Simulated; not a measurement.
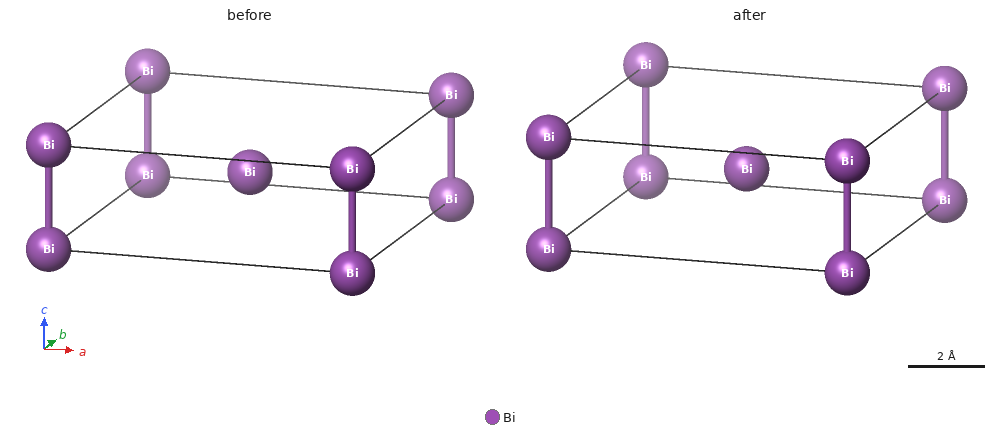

Left: a symmetric starting cell of Bi. Right: the same structure after one change, at the same scale. The picture is a ball-and-stick view of the conventional cell (2 times the calculation's cell), seen slightly off an axis. Lengths and directions refer to the drawn axes.

The calculation used DFT PBE, scalar-relativistic, plane waves, PAW. Set-up: plane-wave cutoff 420 eV; k-point mesh 16 × 16 × 16; occupations gaussian; smearing width 0.1 eV; no spin polarisation.

Question: Which change leads from the left to the right?

Answer: The cell is strained by +7.3 % along c and −1.7 % across it (volume +3.8 %), the atoms keeping their fractional coordinates. No relaxation follows. The starting cell wasn't computed here and needn't be at equilibrium, so the pressure needn't be due to the change alone.

Question: How do the computed properties respond?

Answer: Near-neighbour distances before and after: Bi–Bi 2.861 → 3.071 Å. The space group stays I4/mmm (No. 139). The pressure is −1.4 GPa (not all of it need come from the change, since the unchanged cell can be under pressure at this level too). The principal stresses (compression positive) are −4.0 GPa along c and −0.1 GPa across it. All forces vanish by symmetry.

The PBE single point behind this took 11 s (wall time) on one thread (processor not recorded). Launch command: `dft run input.yaml --threads 1 --pin off --max-ram 1331MiB --backend cpu --events-out ev --progress --plain --runs-dir out`. The program was a development build.
